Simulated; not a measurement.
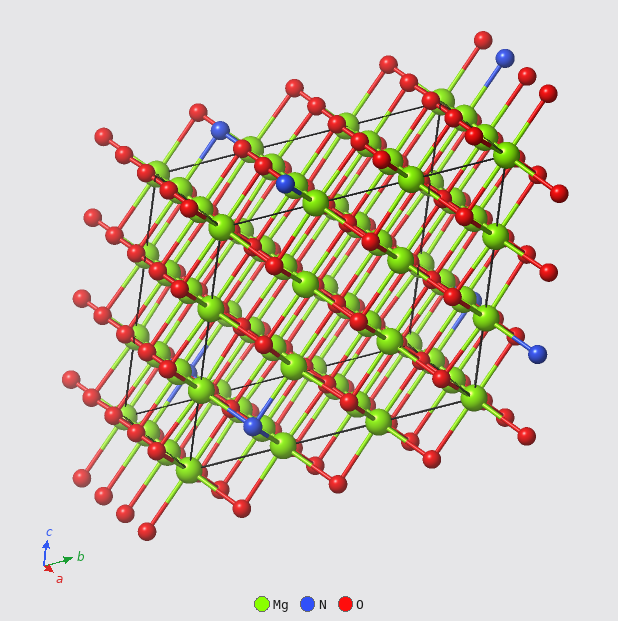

The figure gives a ball-and-stick picture of the atoms, viewed slightly off an axis. The lines enclose the simulation cell; boundary atoms appear with their images. A few atoms beyond the faces are included.

Give a description of the structure.

The solid is Mg27NO26. Space group: Fm-3m (No. 225). Lattice: face-centred cubic. Counting shared atoms by their share gives 27 Mg, 1 N, 26 O, or 54 atoms. N is linked to six Mg in an octahedral arrangement. Each O atom is coordinated by six Mg in an octahedral arrangement. Counting contacts within bonding distance, the coordination numbers are Mg 6. The bonds build a three-dimensional framework.

The cell started as a structure listed in the Materials Project, repeated into a supercell with a point defect put in. The atoms were relaxed in a fixed cell with DFT PBE, scalar-relativistic, plane waves, PAW.

Cost: the PBE relaxation behind this (54 atoms in its input) took 9.2 s of wall time on 4 threads of Intel Xeon 6975P-C (Granite Rapids), with a peak memory of 0.8 GiB. The host was shared, and the program was a development build.
